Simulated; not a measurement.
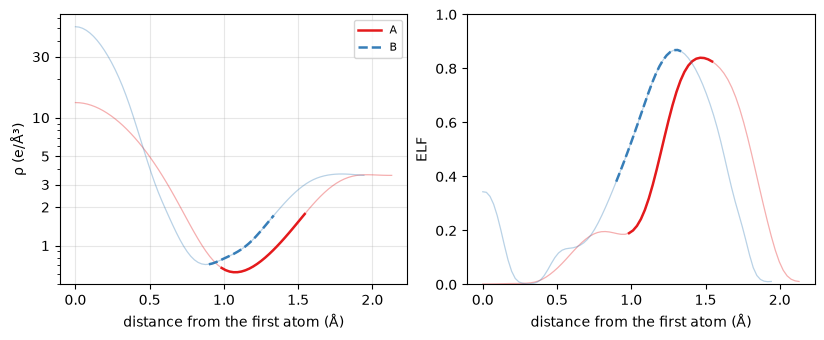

Figure. In3GaN4. Valence electron density and electron localisation function along straight lines between neighbouring atoms. Thin, pale parts lie inside the atomic spheres.

Space group P6₃mc; a cell that goes back to a database of computed crystals (as listed there, or changed since), not necessarily the ambient phase.

Level of theory: DFT PBEsol, scalar-relativistic, plane waves, PAW.

In a PAW calculation such maps are meaningful between the atoms, not at the nuclei.

Question: Which curve belongs to which contact (Ga–N and In–N)? The first atom named is at distance zero.

Answer: Curve A: In–N (2.13 Å): ρ is about 0.62 e/Å³ halfway; the ELF peaks at about 0.85 in the valence shell of N, 0.7 Å from its nucleus, and is about 0.25 at the midpoint; no localised pair shows between them. Curve B: Ga–N (1.94 Å): the density is about 0.76 e/Å³ at the midpoint; the ELF peaks at about 0.85 in the valence shell of N, 0.6 Å from its nucleus, and is about 0.50 at the midpoint.

The PBEsol cell relaxation behind this (16 atoms in its input) took 40 s of wall time on 4 threads of AMD EPYC 9R45 (Zen 5), with a peak memory of 1.2 GiB. The host was shared, so the time is rough. The program was a development build.
